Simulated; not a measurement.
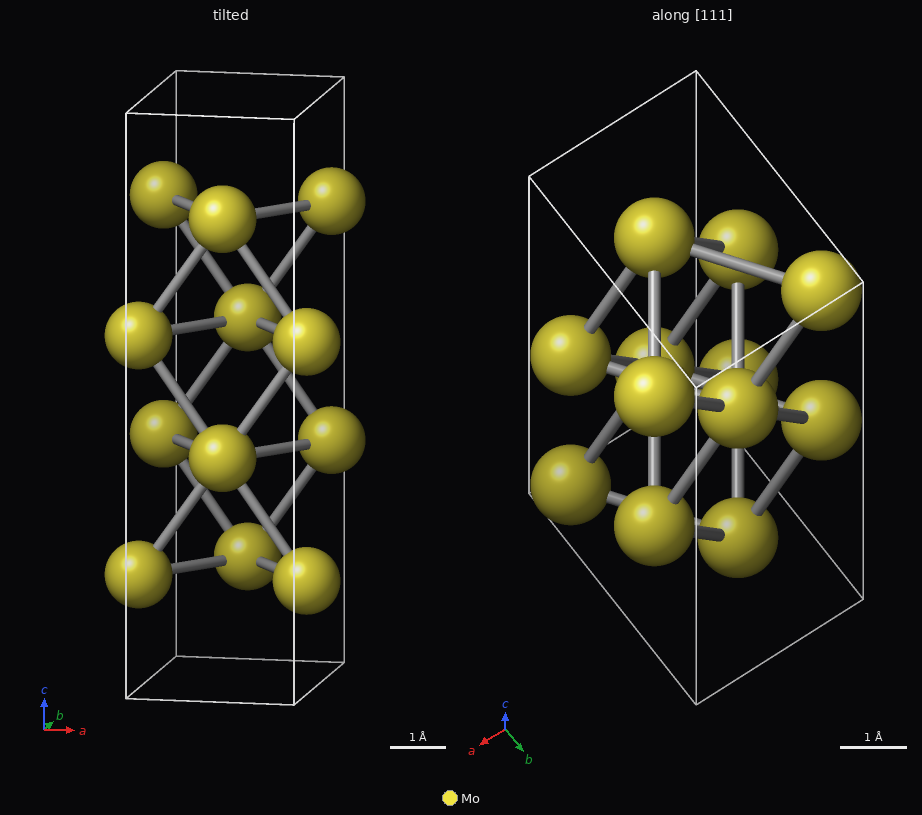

The figure gives a ball-and-stick picture of the atoms, viewed slightly off an axis and along [111]. The conventional unit cell is drawn as a box.

Explain the picture.

- The element is molybdenum.
- Symmetry: Cmme (No. 67), base-centred orthorhombic lattice.
- The cell holds eight atoms.
- Mo takes two kinds of site: 4g with six Mo at about 2.7 Å; 4g with eight Mo in a cubic arrangement at about 2.7 Å. Some metal-metal contacts may not be counted.
- The contacts within bonding distance build Mo layers parallel to (001).

The model was built from a structure as deposited in the Crystallography Open Database. The crystal was then opened or pressed together across a cut. A calculation with the program used it as input.

At this level of theory the cell isn't at rest (stretched, at -6 GPa), so its distances can differ from those at equilibrium, the more so the softer the solid.

The PBE single point behind this (4 atoms in its input) took 46 s of wall time on 2 threads of Arm Neoverse V1, with a peak memory of 0.89 GiB. The host was shared, so the time is rough. The program was a development build.
